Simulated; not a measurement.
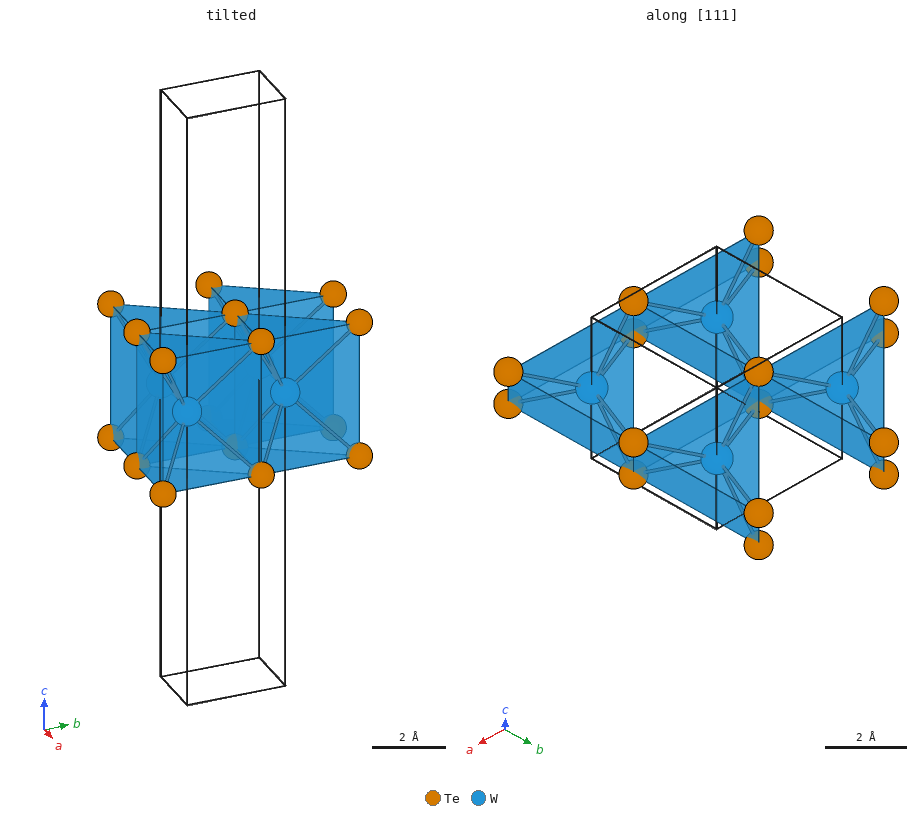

Polyhedral representation of a periodic structure, projected slightly off an axis and along [111]. The edges of the simulation cell are marked. Some atoms of the next cells are drawn as well.

Describe this structure.

- This is Te₂W.
- In the cell are 2 Te, 1 W, which makes 1 formula unit.
- The polyhedra are WTe6 trigonal prisms; they share edges.
- Around each Te lie three W in a trigonal pyramidal arrangement at about 2.8 Å. Each W atom is coordinated by six Te in a trigonal prismatic arrangement at about 2.8 Å.
- The contacts within bonding distance build Te2W layers parallel to (001).

Starting structure: a structure listed in the Materials Project. The cell was then strained or its atoms displaced on purpose. It was the input of a calculation with the program.

At this level of theory the cell isn't at rest (forces up to 1.4 eV/Å), so its distances can differ from those at equilibrium, the more so the softer the solid.

Cost: the PBEsol single point behind this (3 atoms in its input) took 12 s on one thread (processor not recorded). The command was `dft run input.yaml --threads 1 --pin off --max-ram 1331MiB --backend cpu --events-out ev --progress --plain --runs-dir out`. The program was a development build.
